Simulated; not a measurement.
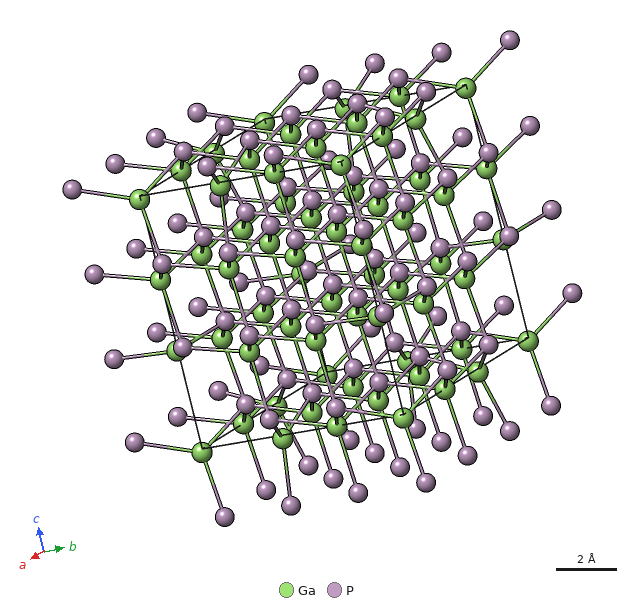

Drawn in the ball-and-stick manner and seen slightly off an axis. Lines trace the edges of the simulation cell. Some neighbours outside the box are added.

Unit-cell dimensions: a = 11.56 Å, b = 11.56 Å, c = 11.56 Å, α = 60.00°, β = 60.00°, γ = 60.00°.

A stick is drawn for Ga–P up to 2.94 Å (cut-off distances).

The composition is Ga27P26.

**What lattice type does the structure have?**

Face-centred cubic.

**Give the coordination environment of P.**

Four Ga in a distorted tetrahedral arrangement at about 2.3 to 2.4 Å.

**Describe the bonded network.**

The bonds build a three-dimensional framework.

The cell started as a structure as deposited in the Crystallography Open Database, repeated into a supercell with a point defect put in. The atoms were relaxed in a fixed cell with DFT, PBE, plane-wave PAW, scalar-relativistic.

At this level of theory the run's own cell isn't at rest (compressed, at 4 GPa), so its distances can differ from those at equilibrium, the more so the softer the solid.

Run time: the run behind this (53 atoms in its input) took 2.9 min of wall time on 4 threads of Arm Neoverse V2, with a peak memory of 4.9 GiB. The command was `dft run input.yaml --threads 4 --pin off --max-ram 8192MiB --backend cpu --events-out ev --progress --plain --runs-dir out`. The host was shared, and the program was a development build.
